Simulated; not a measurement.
System: GaP, space group F-43m (No. 216).

Structure:
```
CELL_PARAMETERS angstrom
0.00000 2.52595 2.52595
2.52595 0.00000 2.52595
2.52595 2.52595 0.00000
ATOMIC_POSITIONS crystal
Ga 0.00000 0.00000 0.00000
P 0.75000 0.75000 0.75000
```

Computed with an electronic-structure code: proper piezoelectric stress tensor of an insulator from Berry phases at small strains, Voigt columns xx yy zz yz xz xy, Cartesian axes of the cell vectors; plane waves with PAW datasets, Γ-centred k mesh. Level: PBE, no spin polarisation.

```csv
setting,value
wave cutoff,420 eV
k mesh,10×10×10
occupations,fixed
pressure,35 GPa
ions,relaxed
strain amplitude,0.002
```

What does the calculation give for the piezoelectric tensor e in Voigt notation?

The largest components, equal in size at 0.374 C/m², are e14, e25 and e36. Three components exceed 1 % of the largest: e14 = −0.374, e25 = −0.374, e36 = −0.374 C/m².

```
      xx     yy     zz      yz      xz      xy
x  0.000  0.000  0.000  -0.374   0.000   0.000
y  0.000  0.000  0.000   0.000  -0.374   0.000
z  0.000  0.000  0.000   0.000   0.000  -0.374
```

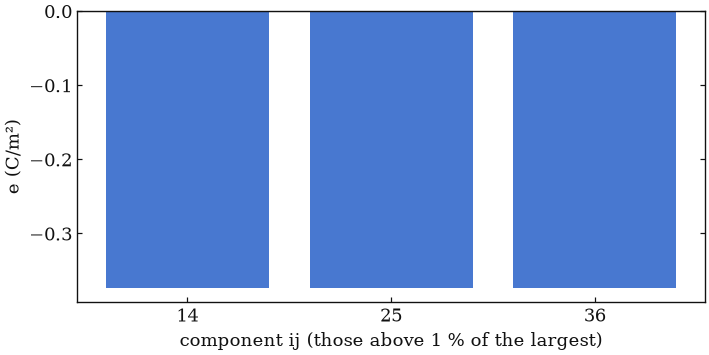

The PBE elastic-constant run behind this (2 atoms in its input) needed 2 min on one thread of Intel Xeon Platinum 8259CL (Skylake/Cascade Lake), with a peak memory of 0.53 GiB. The command was `dft run input.yaml --threads 1 --pin off --max-ram 3072MiB --backend cpu --events-out ev --progress --plain --runs-dir out`. The host was shared, and the program was a development build.
